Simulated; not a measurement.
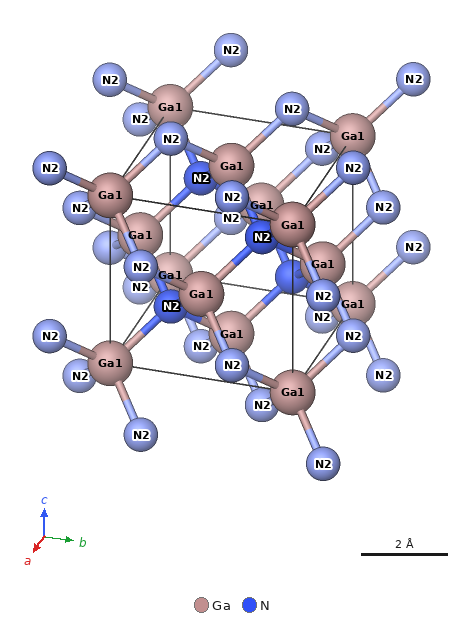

**Figure 1.** The structure as given in the input (ball-and-stick view of the cell 4 times as large as that of the calculation, set on its symmetry axes, seen at an oblique angle; neighbours outside the cell are drawn fainter; atoms are numbered from 1 in the order of the input).

## What a change does: geometry relaxation on GaN

System: GaN (F-43m, 2 atoms in the cell).
Method of run 1: Kohn-Sham DFT of a periodic cell, revPBE with D4, built-in PAW, no spin polarisation.

The structure derives from a Materials Project entry. Text and figures count atoms from 1; the logs count them from 0 in places.

**Input file, run 1**
```yaml
crystal:
  lattice:
    - [0.0, 2.2535006075, 2.2535006075]
    - [2.2535006075, 0.0, 2.2535006075]
    - [2.2535006075, 2.2535006075, 0.0]
  atoms:
    - { symbol: Ga, position: [0.0, 0.0, 0.0] }
    - { symbol: "N", position: [0.25, 0.25, 0.25] }
hamiltonian:
  xc: revpbe
  pseudopotentials: { kind: paw }
  dispersion: d4
kpoints:
  mp_grid: { grid: [10, 10, 10] }
scf:
  occupations: { method: fermi_dirac, width: 0.05 }
output:
  forces: true
  stress: true
  write_density: true
  write_potential: true
  elf: true
  volumetric_format: npy
relax:
  f_tol: 0.01
  max_steps: 40
  cell: { stress_tol: 0.05 }
```

Launched with:
```bash
dft run input.yaml --threads 2 --pin off --max-ram 5632MiB --backend cpu --events-out ev --progress --plain --runs-dir out
```

Hardware: 2 threads of Intel Xeon @ 2.50GHz (Skylake/Cascade Lake), 189 GiB of memory available, shared host.

**Output, shortened to warnings, some set-up lines, iterations and results (run 1)**
```
Basis set: ecut = 420 eV, 459 PW (Γ), exchange–correlation on 48×48×48 points (8 copies of the dense FFT grid, shifted against one another)
Symmetry: 24 space group operations
k-points: 47 of 1000 (time reversal used)
Initial density: superposition of atomic densities (neutral atoms: chi_scale 0, normalization atom), corrected by the library's trained network
[...]
SCF iter   1: F=—  HF=-4174.359357 eV  |F-HF|=—  |Δ(HF+E_count)|=         —  Δρ=2.74e-3  dr2=8.31e-4  ethr=1.77e-3  ⟨swp⟩=4.9  Hψ=3165  notcnv=0
SCF iter   2: F=—  HF=-4174.359272 eV  |F-HF|=—  |Δ(HF+E_count)|=   8.46e-5  Δρ=9.95e-4  dr2=1.88e-4  ethr=4.62e-6  ⟨swp⟩=2.0  Hψ=1409  notcnv=0
SCF iter   3: F=—  HF=-4174.359273 eV  |F-HF|=—  |Δ(HF+E_count)|=   1.44e-6  Δρ=5.83e-4  dr2=4.08e-5  ethr=1.05e-6  ⟨swp⟩=2.1  Hψ=880  notcnv=0
SCF iter   4: F=—  HF=-4174.359293 eV  |F-HF|=—  |Δ(HF+E_count)|=   1.99e-5  Δρ=3.96e-5  dr2=1.68e-7  ethr=2.27e-7  ⟨swp⟩=3.0  Hψ=1084  notcnv=0
SCF iter   5: F=-4174.359294 eV  HF=-4174.359294 eV  |F-HF|=4.90e-9  |Δ(HF+E_count)|=   2.99e-7  Δρ=6.73e-6  dr2=8.57e-9  ethr=9.36e-10  ⟨swp⟩=2.4  Hψ=1034  notcnv=0
[... 22 lines ...]
SCF iter   4: F=—  HF=-4174.363901 eV  |F-HF|=—  |Δ(HF+E_count)|=   1.03e-9  Δρ=2.66e-6  dr2=4.59e-10  ethr=4.36e-11  ⟨swp⟩=2.0  Hψ=1034  notcnv=0
SCF iter   5: F=-4174.363901 eV  HF=-4174.363901 eV  |F-HF|=5.46e-12  |Δ(HF+E_count)|=  6.78e-10  Δρ=2.57e-7  dr2=4.26e-12  ethr=2.55e-12  ⟨swp⟩=2.5  Hψ=1034  notcnv=0
SCF iter   6: F=-4174.363901 eV  HF=-4174.363901 eV  |F-HF|=9.09e-13  |Δ(HF+E_count)|=  6.37e-12  Δρ=1.69e-8  dr2=2.09e-14  ethr=1.00e-12  ⟨swp⟩=3.3  Hψ=2284  notcnv=0
SCF 4 converged in 6 iterations: F = -4174.363901 eV  dr2 = 2.09e-14
relax step   4: F+E_penalty+E_count = -4174.36390088 eV  Δ(F+E_penalty+E_count) = +1.201e-3 eV  max|allowed force component| = 1.156e-16 eV/Å  Δτ_max = 0.0000 Å  P = -0.027 …
basis re-selected at this cell: Δ(F+E_penalty+E_count) = +1.201e-3 eV, ΔP = -0.071 GPa vs the last step (what re-selecting the basis moved, of the pressure what is left beyond the Pulay correction that the steps carried, after the strain that the cell walked since its last selection, with what the …
SCF converged after 6 iterations
Free energy (F): -4174.363901 eV
Harris-Foulkes:  -4174.363901 eV  (|F-HF|=9.09e-13)
Internal energy: -4174.363901 eV  (E = F + TS)
E sigma→0 (E₀):  -4174.363901 eV
Fermi energy:    11.012228 eV
--- Per-component energies (eV) ---
  E_band       = 0.772412
  E_kinetic    = 247.988745
  E_local      = -1934.984422  (includes V_loc(G=0)·N_el)
  E_nonlocal   = 473.709519
  E_hartree    = 892.203671
  E_xc         = -129.287910
  E_vxc        = -134.511099  (∫ρ·V_xc dr)
  E_paw        = -2125.033434  (= ΣΔE_a)
  E_vpaw       = -435.837783  (= ΣTr[D̂ρ^β])
  E_aug_tail   = 0.000108  (compensation charges beyond the density's cutoff)
  E_ewald      = -1597.379596
  E_disp       = -1.477363  (pairwise vdW)
  E_core_change = -0.103219  (= ΣΔE_core)
  E_smearing   = -0.000000  (= −TS)
  E_closure    = -0.000000  (closes the sum)
  Σ components = -4174.363901   (vs F -4174.363901, Δ=0.00e0)
--- Forces (eV/Å), atoms counted from 1 ---
  atom   1  Ga     0.00000000     0.00000000    -0.00000000
  atom   2  N     -0.00000000    -0.00000000     0.00000000
  max |Σ_I F_I| component: 2.78e-17 eV/Å
--- Stress (GPa, compression-positive) ---
       -0.026789       0.000000      -0.000000
       -0.000000      -0.026789       0.000000
       -0.000000       0.000000      -0.026789
  P = ⅓ Tr σ = -0.0268 GPa (-0.268 kbar)
--- Relaxed structure (3 steps of the walk, 3 accepted, 1 SCFs on fresh bases) ---
  F+E_penalty+E_count = -4174.36390088 eV   max|allowed force component| = 1.156e-16 eV/Å   (the final SCF, on the basis selected at the relaxed cell)
  cell:  # Å, volume = 22.4629 Å³
    - [2.5476860164477963e-35, 2.2394712201042934, 2.2394712201042934]
    - [2.2394712201042934, 1.9362413725003242e-33, 2.2394712201042934]
    - [2.2394712201042934, 2.2394712201042934, -7.643058049343389e-35]
  atoms:
    - { symbol: Ga, position: [-4.166366074027239e-34, 2.2434278860146673e-34, 3.4541667451336944e-34] }
    - { symbol: N, position: [0.25, 0.25, 0.25] }
```

Run 2 used a changed input.

**The two runs side by side**

```csv
quantity,run 1,run 2
outcome,converged,converged
free energy per atom (eV),−2087.1820,−2086.9482
gap on the mesh (eV),1.86,1.72
pressure (GPa),−0.03,0.02
volume per atom (Å³),11.23,11.48
largest force (eV/Å),0.000,0.000
SCF iterations,24,24
irreducible k-points,47,47
wall time (shared host),11 s,9.1 s
```

What was changed in the input?

The change (lines with − go, lines with + come):
```diff
-  dispersion: d4
+  dispersion: d3bj
```

The total energies belong to different models, so their difference says nothing on which is more stable or more accurate. The gap on the mesh goes from 1.86 to 1.72 eV. The volume per atom goes from 11.23 to 11.48 Å³. The number of SCF iterations is the same.

**Output, shortened to warnings, some set-up lines, iterations and results (run 2)**
```
Basis set: ecut = 420 eV, 459 PW (Γ), exchange–correlation on 48×48×48 points (8 copies of the dense FFT grid, shifted against one another)
Symmetry: 24 space group operations
k-points: 47 of 1000 (time reversal used)
Initial density: superposition of atomic densities (neutral atoms: chi_scale 0, normalization atom), corrected by the library's trained network
[...]
SCF iter   1: F=—  HF=-4173.896107 eV  |F-HF|=—  |Δ(HF+E_count)|=         —  Δρ=2.74e-3  dr2=8.31e-4  ethr=1.77e-3  ⟨swp⟩=4.9  Hψ=3165  notcnv=0
SCF iter   2: F=—  HF=-4173.896023 eV  |F-HF|=—  |Δ(HF+E_count)|=   8.46e-5  Δρ=9.95e-4  dr2=1.88e-4  ethr=4.62e-6  ⟨swp⟩=2.0  Hψ=1409  notcnv=0
SCF iter   3: F=—  HF=-4173.896024 eV  |F-HF|=—  |Δ(HF+E_count)|=   1.44e-6  Δρ=5.83e-4  dr2=4.08e-5  ethr=1.05e-6  ⟨swp⟩=2.1  Hψ=880  notcnv=0
SCF iter   4: F=—  HF=-4173.896044 eV  |F-HF|=—  |Δ(HF+E_count)|=   1.99e-5  Δρ=3.96e-5  dr2=1.68e-7  ethr=2.27e-7  ⟨swp⟩=3.0  Hψ=1084  notcnv=0
SCF iter   5: F=-4173.896044 eV  HF=-4173.896044 eV  |F-HF|=4.90e-9  |Δ(HF+E_count)|=   2.99e-7  Δρ=6.73e-6  dr2=8.57e-9  ethr=9.36e-10  ⟨swp⟩=2.4  Hψ=1034  notcnv=0
[... 22 lines ...]
SCF iter   4: F=—  HF=-4173.896310 eV  |F-HF|=—  |Δ(HF+E_count)|=   2.11e-6  Δρ=8.96e-7  dr2=1.44e-10  ethr=2.67e-11  ⟨swp⟩=2.2  Hψ=975  notcnv=0
SCF iter   5: F=—  HF=-4173.896310 eV  |F-HF|=—  |Δ(HF+E_count)|=  2.46e-10  Δρ=5.48e-7  dr2=3.40e-11  ethr=1.00e-12  ⟨swp⟩=2.0  Hψ=1034  notcnv=0
SCF iter   6: F=-4173.896310 eV  HF=-4173.896310 eV  |F-HF|=5.46e-12  |Δ(HF+E_count)|=  2.73e-12  Δρ=8.51e-8  dr2=7.68e-13  ethr=1.00e-12  ⟨swp⟩=5.0  Hψ=2448  notcnv=0
SCF 4 converged in 6 iterations: F = -4173.896310 eV  dr2 = 7.68e-13
relax step   4: F+E_penalty+E_count = -4173.89631011 eV  Δ(F+E_penalty+E_count) = -3.382e-4 eV  max|allowed force component| = 7.401e-17 eV/Å  Δτ_max = 0.0000 Å  P = +0.017 …
basis re-selected at this cell: Δ(F+E_penalty+E_count) = -3.382e-4 eV, ΔP = +0.015 GPa vs the last step (what re-selecting the basis moved, of the pressure what is left beyond the Pulay correction that the steps carried, after the strain that the cell walked since its last selection, with what the …
SCF converged after 6 iterations
Free energy (F): -4173.896310 eV
Harris-Foulkes:  -4173.896310 eV  (|F-HF|=5.46e-12)
Internal energy: -4173.896310 eV  (E = F + TS)
E sigma→0 (E₀):  -4173.896310 eV
Fermi energy:    10.601411 eV
--- Per-component energies (eV) ---
  E_band       = -4.674532
  E_kinetic    = 247.048458
  E_local      = -1952.520652  (includes V_loc(G=0)·N_el)
  E_nonlocal   = 473.658733
  E_hartree    = 898.624017
  E_xc         = -128.947369
  E_vxc        = -134.052199  (∫ρ·V_xc dr)
  E_paw        = -2125.115766  (= ΣΔE_a)
  E_vpaw       = -436.057008  (= ΣTr[D̂ρ^β])
  E_aug_tail   = 0.000098  (compensation charges beyond the density's cutoff)
  E_ewald      = -1585.561256
  E_disp       = -0.979354  (pairwise vdW)
  E_core_change = -0.103219  (= ΣΔE_core)
  E_smearing   = -0.000000  (= −TS)
  E_closure    = 0.000000  (closes the sum)
  Σ components = -4173.896310   (vs F -4173.896310, Δ=0.00e0)
--- Forces (eV/Å), atoms counted from 1 ---
  atom   1  Ga     0.00000000    -0.00000000    -0.00000000
  atom   2  N     -0.00000000     0.00000000     0.00000000
  max |Σ_I F_I| component: 2.78e-17 eV/Å
--- Stress (GPa, compression-positive) ---
        0.016876      -0.000000       0.000000
        0.000000       0.016876       0.000000
        0.000000       0.000000       0.016876
  P = ⅓ Tr σ = 0.0169 GPa (0.169 kbar)
--- Relaxed structure (3 steps of the walk, 3 accepted, 1 SCFs on fresh bases) ---
  F+E_penalty+E_count = -4173.89631011 eV   max|allowed force component| = 7.401e-17 eV/Å   (the final SCF, on the basis selected at the relaxed cell)
  cell:  # Å, volume = 22.9690 Å³
    - [7.643058049343386e-35, 2.2561636266987026, 2.2561636266987026]
    - [2.2561636266987026, 5.604909236185149e-34, 2.2561636266987026]
    - [2.2561636266987026, 2.2561636266987026, 3.311991821382134e-34]
  atoms:
    - { symbol: Ga, position: [-1.2463488255637074e-35, 1.7626933390115251e-34, 1.0861039765626568e-34] }
    - { symbol: N, position: [0.25, 0.25, 0.25] }
```

For both runs: Points of doubt noted for this run: forces on files of another functional.
